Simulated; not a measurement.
**Sr2RuO4 (I4/mmm): equation of state with a fit in Python**

Where is the equilibrium volume of Sr2RuO4 (I4/mmm), and how stiff is it? Wanted for Sr2RuO4 (I4/mmm): an equation of state with a fit.

Program: an electronic-structure code, driven from Python. Level of theory: DFT PBEsol, plane waves, PAW. These are calculated values, not measurements.

## Step 1: Starting point

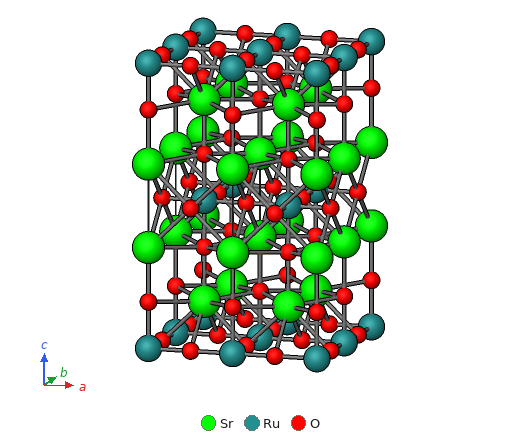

The structure that the script starts from, seen slightly off an axis (strontium green, ruthenium teal, oxygen red). 2×2×1 cells are drawn. The cell is the conventional one. Atoms on cell faces are repeated.

The script holds or builds the structure itself.

## Step 2: The code

File eos_sr2ruo4.py:

```python
import warnings

import dft as az
from ase.eos import EquationOfState
from ase.units import GPa
import numpy as np

vectors0 = np.array([
    [-1.9355, 1.9355, 6.351],
    [1.9355, -1.9355, 6.351],
    [1.9355, 1.9355, -6.351],
])
sites = [
    ("Sr", (0.3538, 0.3538, 0.0)),
    ("Sr", (0.6462, 0.6462, 0.0)),
    ("Ru", (0.0, 0.0, 0.0)),
    ("O", (0.5, 0.0, 0.5)),
    ("O", (0.0, 0.5, 0.5)),
    ("O", (0.163, 0.163, 0.0)),
    ("O", (0.837, 0.837, 0.0)),
]


def build(cell):
    crystal = az.Crystal(lattice=az.Lattice.of(cell))
    for symbol, position in sites:
        crystal = crystal.atom(symbol, position)
    return crystal

warnings.simplefilter("ignore", az.DeckWarning)

volumes, energies, pressures = [], [], []
for scale in np.linspace(0.95, 1.07, 5):
    cell = vectors0 * scale ** (1 / 3)
    calc = (
        build(cell).calculation()
        .basis(550)
        .functional("pbesol")
        .pseudopotentials("paw")
        .occupations("fermi_dirac", width=0.1)
        .kpoints(10, 10, 10)
        .stress()
    )
    data = calc.run(threads=1).report
    volumes.append(abs(np.linalg.det(cell)) / len(sites))
    energies.append(data["free_energy_ev"] / len(sites))
    pressures.append(np.trace(data["stress_gpa"]) / 3)
    print(f"V = {volumes[-1]:8.4f} A^3/atom  F = {energies[-1]:.5f} eV/atom  P = {pressures[-1]:8.3f} GPa")

eos = EquationOfState(volumes, energies, eos="sj")
v0, e0, bulk = eos.fit()
print(f"V0 = {v0:.4f} A^3/atom, E0 = {e0:.5f} eV/atom, B = {bulk / GPa:.1f} GPa")
eos.plot("eos.png")
```

## Step 3: The run

Run with:

```
> python eos_sr2ruo4.py
```

The program printed:

```text
V =  12.9156 A^3/atom  F = -2149.92382 eV/atom  P =    4.907 GPa
V =  13.3234 A^3/atom  F = -2149.92947 eV/atom  P =   -0.321 GPa
V =  13.7313 A^3/atom  F = -2149.92289 eV/atom  P =   -4.718 GPa
V =  14.1392 A^3/atom  F = -2149.90604 eV/atom  P =   -8.413 GPa
V =  14.5470 A^3/atom  F = -2149.88056 eV/atom  P =  -11.514 GPa
V0 = 13.2963 A^3/atom, E0 = -2149.92949 eV/atom, B = 157.9 GPa
```

Wall time 3 min (1 thread of Arm Neoverse V1, shared host); peak memory 0.71 GiB.

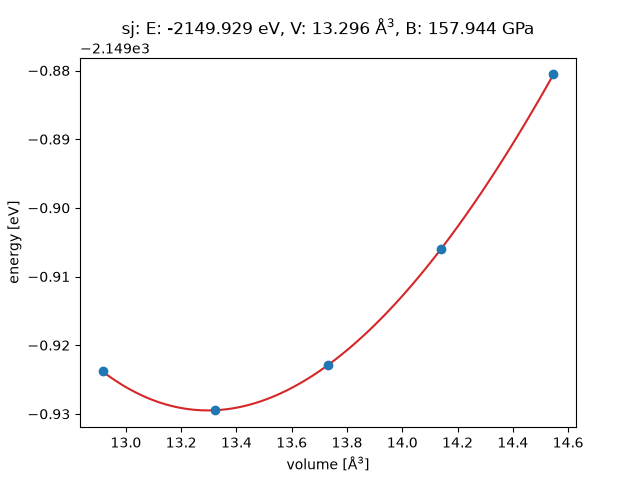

The script's own figure, eos.png.

## Step 4: What each run gave

From the records of these 5 runs:

```csv
run,volume (Å³/atom),energy from run 2 (meV/atom),pressure (GPa),SCF cycles,CPU time (s)
1,12.916,5.65,4.91,9,33
2,13.323,0.00,-0.32,8,36
3,13.731,6.58,-4.72,8,34
4,14.139,23.43,-8.41,8,37
5,14.547,48.90,-11.51,8,38
```

Energies are free energies F = E - TS of the smeared occupations. 

## Step 5: Results

| quantity | value |
| --- | --- |
| runs compared | 5 |
| range of energy | 48.90 meV/atom |
| lowest point, volume (Å³/atom) | 13.323 |
| equilibrium volume (fit) | 13.30 Å³/atom |
| bulk modulus (fit) | 158 GPa |

In words: A third-order Birch-Murnaghan fit through the 5 points (the script's own form differs a little) has its minimum at 13.30 Å³ an atom, 2.2 % below the typed cell, with a bulk modulus of 158 GPa and dB/dP = 4.7. From that minimum the energy rises by 5.7 meV an atom on the compressed side and 48.9 meV on the expanded side. The window is off centre, so dB/dP is rough. Notes:
- No spin polarisation was allowed.
- Shape and fractional positions are held along the curve, so the bulk modulus is an upper value where they are free to relax.
- Pressure is positive in compression.
